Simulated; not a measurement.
# Calculations on TiAl₂O₅

**1. Relaxation**

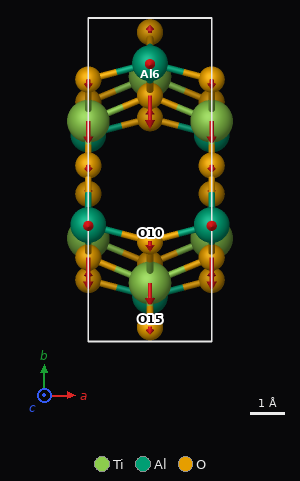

This is a relaxation of a crystal of TiAl2O5 (set up in Cmcm). The starting structure is drawn; red arrows show the displacements (the part carried along by the change of the cell is left out), 20 times their true length.

A ball-and-stick model of the conventional cell (2 times the calculation's cell), seen along the c axis. Lengths and directions refer to the drawn axes.

Case: volume × 1.06, shape and atoms relaxed.

Computed with an electronic-structure code, DFT PBE+U, scalar-relativistic, plane waves, PAW.

Input file:
```yaml
crystal:
  lattice:
    - [1.8411853128, -4.827583392, 0.0]
    - [1.8411853128, 4.827583392, 0.0]
    - [0.0, 0.0, 10.0264710411]
  atoms:
    - { symbol: Ti, position: [0.3189933659, 0.6810066341, 0.75] }
    - { symbol: Ti, position: [0.6810066341, 0.3189933659, 0.25] }
    - { symbol: Al, position: [0.3601513411, 0.6398486589, 0.4458948926] }
    - { symbol: Al, position: [0.6398486589, 0.3601513411, 0.5541051074] }
    - { symbol: Al, position: [0.3601513411, 0.6398486589, 0.0541051074] }
    - { symbol: Al, position: [0.6398486589, 0.3601513411, 0.9458948926] }
    - { symbol: O, position: [0.1901669449, 0.8098330551, 0.5679927811] }
    - { symbol: O, position: [0.8098330551, 0.1901669449, 0.4320072189] }
    - { symbol: O, position: [0.8098330551, 0.1901669449, 0.0679927811] }
    - { symbol: O, position: [0.1901669449, 0.8098330551, 0.9320072189] }
    - { symbol: O, position: [0.4561778529, 0.5438221471, 0.6156865792] }
    - { symbol: O, position: [0.5438221471, 0.4561778529, 0.3843134208] }
    - { symbol: O, position: [0.7402098712, 0.2597901288, 0.75] }
    - { symbol: O, position: [0.2597901288, 0.7402098712, 0.25] }
    - { symbol: O, position: [0.4561778529, 0.5438221471, 0.8843134208] }
    - { symbol: O, position: [0.5438221471, 0.4561778529, 0.1156865792] }
basis:
  ecutwfc: 420
kpoints:
  mp_grid: { grid: [8, 8, 4] }
hamiltonian:
  xc: pbe
  hubbard: { sites: [{ species: Ti, l: d, u_eff: 4.0 }] }
scf:
  occupations: { method: gaussian, width: 0.02 }
output:
  forces: true
  stress: true
  eigenvalues: true
relax:
  adjacent_minimum: "off"
  f_tol: 0.01
  max_steps: 30
  cell: { stress_tol: 0.1, fix: [volume] }
```

Launched with:
```bash
dft run input.yaml --threads 4 --pin off --max-ram 10240MiB --backend cpu --events-out ev --progress --plain --runs-dir out
```

Question: Which element moves most?

Answer: Oxygen: up to 0.050 Å, against 0.036 Å for titanium.

Question: What happened in the run?

Answer: The largest moves relative to the cell, 0.050 Å, are those of O13 and O14. O14 goes along +b. By element the largest moves are O 0.050 Å, Ti 0.036 Å, Al 0.021 Å. The drawn cell changes at constant volume: a 3.682 → 3.657 Å (−0.7 %), b 9.655 → 9.658 Å (0.0 %), c 10.026 → 10.094 Å (+0.7 %). Some distances before and after: Al3–O14 2.190 → 2.242 Å, Al3–O7 2.048 → 2.027 Å, Ti1–O10 2.208 → 2.228 Å, Ti1–O13 1.992 → 1.975 Å. The space group stays Cmcm (No. 63). After 6 accepted moves (7 points after the start) the energy has fallen by 15.9 meV per cell of the calculation. The largest force component goes from 0.18 to 0.0053 eV/Å. The pressure goes from −9.81 to −8.81 GPa. The SCF was repeated once at an unchanged geometry on a basis and grid sized afresh for the cell, which shifted the energy by 0.7 meV per cell of the calculation at most.

**2. Relaxation**

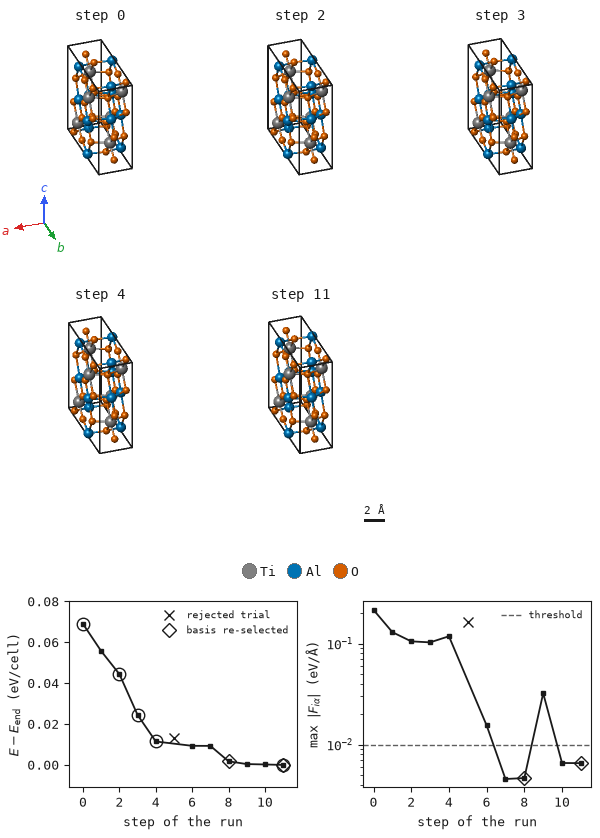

Frames of a relaxation of crystalline TiAl2O5 (set up in Cmcm), marked on the history of the run. A ball-and-stick model of the conventional cell (2 times the calculation's cell), seen from a free direction. Lengths and directions refer to the drawn axes.

Case: volume × 1.10, shape and atoms relaxed.

These are results of DFT PBE+U, scalar-relativistic, plane waves, PAW, not measurements.

The input:
```yaml
crystal:
  lattice:
    - [1.8509961323, -4.8889652422, 0.0]
    - [1.8509961323, 4.8889652422, 0.0]
    - [0.0, 0.0, 10.2197376955]
  atoms:
    - { symbol: Ti, position: [0.3227365323, 0.6772634677, 0.75] }
    - { symbol: Ti, position: [0.6772634677, 0.3227365323, 0.25] }
    - { symbol: Al, position: [0.3598214708, 0.6401785292, 0.4479825955] }
    - { symbol: Al, position: [0.6401785292, 0.3598214708, 0.5520174045] }
    - { symbol: Al, position: [0.3598214708, 0.6401785292, 0.0520174045] }
    - { symbol: Al, position: [0.6401785292, 0.3598214708, 0.9479825955] }
    - { symbol: O, position: [0.1917917698, 0.8082082302, 0.5682584902] }
    - { symbol: O, position: [0.8082082302, 0.1917917698, 0.4317415098] }
    - { symbol: O, position: [0.8082082302, 0.1917917698, 0.0682584902] }
    - { symbol: O, position: [0.1917917698, 0.8082082302, 0.9317415098] }
    - { symbol: O, position: [0.4573400295, 0.5426599705, 0.6151167148] }
    - { symbol: O, position: [0.5426599705, 0.4573400295, 0.3848832852] }
    - { symbol: O, position: [0.7453567074, 0.2546432926, 0.75] }
    - { symbol: O, position: [0.2546432926, 0.7453567074, 0.25] }
    - { symbol: O, position: [0.4573400295, 0.5426599705, 0.8848832852] }
    - { symbol: O, position: [0.5426599705, 0.4573400295, 0.1151167148] }
basis:
  ecutwfc: 420
kpoints:
  mp_grid: { grid: [8, 8, 4] }
hamiltonian:
  xc: pbe
  hubbard: { sites: [{ species: Ti, l: d, u_eff: 4.0 }] }
scf:
  occupations: { method: gaussian, width: 0.02 }
output:
  forces: true
  stress: true
  eigenvalues: true
relax:
  adjacent_minimum: "off"
  f_tol: 0.01
  max_steps: 30
  cell: { stress_tol: 0.1, fix: [volume] }
```

Command:
```bash
dft run input.yaml --threads 4 --pin off --max-ram 10240MiB --backend cpu --events-out ev --progress --plain --runs-dir out
```

**Describe the path.**

After 8 accepted moves (11 points after the start) the energy has fallen by 69.0 meV per cell of the calculation. The largest force component goes from 0.22 to 0.0065 eV/Å. The pressure goes from −14.42 to −10.28 GPa. The line search rejected the trial step at point 5 of the run, counted from 0. The SCF was repeated twice at an unchanged geometry on a basis and grid sized afresh for the cell, which shifted the energy by 7.5 meV per cell of the calculation at most. The largest moves relative to the cell, 0.18 Å, are those of O13 and O14. O14 goes along +b. Largest moves by element: O 0.18 Å, Ti 0.13 Å, Al 0.10 Å. The drawn cell changes at constant volume: a 3.702 → 3.587 Å (−3.1 %), b 9.778 → 9.787 Å (+0.1 %), c 10.220 → 10.538 Å (+3.1 %). Some distances before and after: Al3–O14 2.270 → 2.497 Å, Ti1–O10 2.256 → 2.366 Å, Ti1–O13 2.000 → 1.927 Å, Al3–O7 2.052 → 1.999 Å. Among the angles between lasting bonds that change: O12–Ti2–O16 92.7° → 98.7°, O8–Al3–O8 148.0° → 143.2°, Al3–O8–Al3 148.0° → 143.2°. The space group stays Cmcm (No. 63). The run took 2.9 min on 4 threads of Intel(R) Xeon(R) Platinum 8488C (Sapphire Rapids), with other jobs on the host, peak memory 1.4 GiB. Energy changes below include the shifts from bases selected anew. From step 0 to 2: O atoms move most (0.04 Å), energy −24.6 meV per cell of the calculation. From step 2 to 3: O atoms move most (0.06 Å), energy −20.0 meV per cell of the calculation. From step 3 to 4: O atoms move most (0.06 Å), energy −13.0 meV per cell of the calculation. From step 4 to 11: Al atoms move most (0.02 Å), energy −11.5 meV per cell of the calculation.

**3. A change**

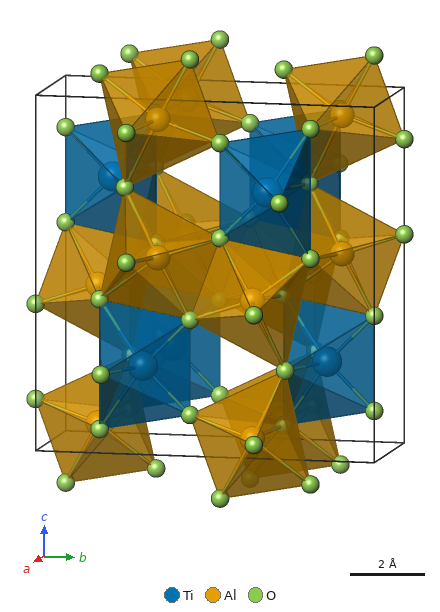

Reference structure: crystalline TiAl2O5 (set up in Cmcm). Style: polyhedral. Shown: the conventional cell (2 times the calculation's cell), slightly off an axis. Lengths and directions refer to the drawn axes.

Level of theory: DFT PBE+U, scalar-relativistic, plane waves, PAW. (plane-wave cutoff 420 eV; k-point mesh 8 × 8 × 4; occupations gaussian; smearing width 0.02 eV; U Ti 4.0 eV; no spin polarisation)

Change: The volume is changed by −3.0 %. The cell's shape and the atoms are relaxed at that volume.

Input
```yaml
crystal:
  lattice:
    - [1.7957948979, -4.6835415926, 0.0]
    - [1.7957948979, 4.6835415926, 0.0]
    - [0.0, 0.0, 9.6963915519]
  atoms:
    - { symbol: Ti, position: [0.3163274858, 0.6836725142, 0.75] }
    - { symbol: Ti, position: [0.6836725142, 0.3163274858, 0.25] }
    - { symbol: Al, position: [0.3603506819, 0.6396493181, 0.4447434665] }
    - { symbol: Al, position: [0.6396493181, 0.3603506819, 0.5552565335] }
    - { symbol: Al, position: [0.3603506819, 0.6396493181, 0.0552565335] }
    - { symbol: Al, position: [0.6396493181, 0.3603506819, 0.9447434665] }
    - { symbol: O, position: [0.1885986121, 0.8114013879, 0.5674438327] }
    - { symbol: O, position: [0.8114013879, 0.1885986121, 0.4325561673] }
    - { symbol: O, position: [0.8114013879, 0.1885986121, 0.0674438327] }
    - { symbol: O, position: [0.1885986121, 0.8114013879, 0.9325561673] }
    - { symbol: O, position: [0.4555348088, 0.5444651912, 0.6161724098] }
    - { symbol: O, position: [0.5444651912, 0.4555348088, 0.3838275902] }
    - { symbol: O, position: [0.7366093158, 0.2633906842, 0.75] }
    - { symbol: O, position: [0.2633906842, 0.7366093158, 0.25] }
    - { symbol: O, position: [0.4555348088, 0.5444651912, 0.8838275902] }
    - { symbol: O, position: [0.5444651912, 0.4555348088, 0.1161724098] }
basis:
  ecutwfc: 420
kpoints:
  mp_grid: { grid: [8, 8, 4] }
hamiltonian:
  xc: pbe
  hubbard: { sites: [{ species: Ti, l: d, u_eff: 4.0 }] }
scf:
  occupations: { method: gaussian, width: 0.02 }
output:
  forces: true
  stress: true
  eigenvalues: true
relax:
  adjacent_minimum: "off"
  f_tol: 0.01
  max_steps: 30
  cell: { stress_tol: 0.1, fix: [volume] }
```

Run as
```bash
dft run input.yaml --threads 4 --pin off --max-ram 10240MiB --backend cpu --events-out ev --progress --plain --runs-dir out
```

> What does the calculation give for the changed structure?

The energy rises by 5.6 meV per atom. The pressure goes from 0.0 to 5.8 GPa. Cell: a 3.628 → 3.603 Å (−0.7 %), b 9.463 → 9.358 Å (−1.1 %), c 9.795 → 9.674 Å (−1.2 %). Volume −3.0 %. The largest moves relative to the cell, 0.027 Å, are those of O13 and O14. O14 goes along −b. By element the largest moves are O 0.027 Å, Ti 0.021 Å, Al 0.006 Å. Among the bonded contacts that change: Al–O 2.117 → 2.075 Å, O–Ti 2.158 → 2.135 Å, Al–O 1.842 → 1.823 Å, Al–O 1.876 → 1.859 Å. The space group stays Cmcm (No. 63).
